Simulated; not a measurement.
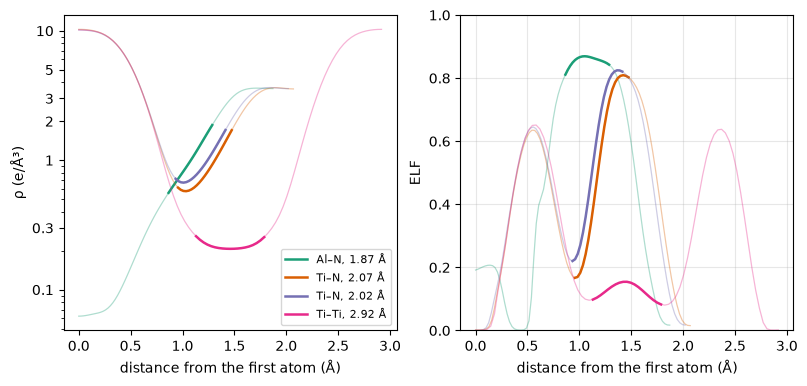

Figure 1: TiAlN (interface cell). Valence electron density and ELF along straight lines between neighbouring atoms. Thin, pale parts lie inside the atomic spheres.

Computed without spin polarisation.

Method: DFT PBE, scalar-relativistic, plane waves, PAW.

Core electrons are frozen (PAW), and the valence fields are smoothed inside the atomic spheres.

```
CELL_PARAMETERS angstrom
3.00298 0.00000 0.00000
-1.50149 2.60065 0.00000
0.00000 0.00000 14.86020
ATOMIC_POSITIONS crystal
N 0.36877 0.63123 0.03565
Ti 0.70205 0.29795 0.10543
N 0.03548 0.96452 0.19185
Ti 0.36885 0.63115 0.27563
N 0.70218 0.29782 0.35761
Ti 0.03551 0.96449 0.43358
Al 0.70212 0.29788 0.58560
Al 0.70208 0.29792 0.76562
Al 0.36873 0.63127 0.90972
```

What can be read from the curves?

Answer. Al–N (1.87 Å): the density is about 0.68 e/Å³ at the midpoint; the ELF peaks at about 0.85 between the atoms.
Ti–N (2.07 Å): ρ is about 0.58 e/Å³ halfway; the ELF peaks at about 0.80 in the valence shell of N, 0.6 Å from its nucleus, and is about 0.20 at the midpoint: no localised pair shows between them.
Ti–N (2.02 Å): the density is about 0.67 e/Å³ at the midpoint; the ELF peaks at about 0.80 in the valence shell of N, 0.7 Å from its nucleus, and is about 0.25 at the midpoint: no localised pair shows between them.
Ti–Ti (2.92 Å): the density is about 0.21 e/Å³ at the midpoint; the ELF is about 0.15 at the midpoint (no shared electron pair shows on this line).

Timing: the PBE cell relaxation behind this (9 atoms in its input) needed 63 s on 4 threads of AMD EPYC 9R45 (Zen 5), with a peak memory of 0.74 GiB. Command: `dft run input.yaml --threads 4 --pin off --max-ram 10240MiB --backend cpu --events-out ev --progress --plain --runs-dir out`. The host was shared with other jobs. The program was a development build.
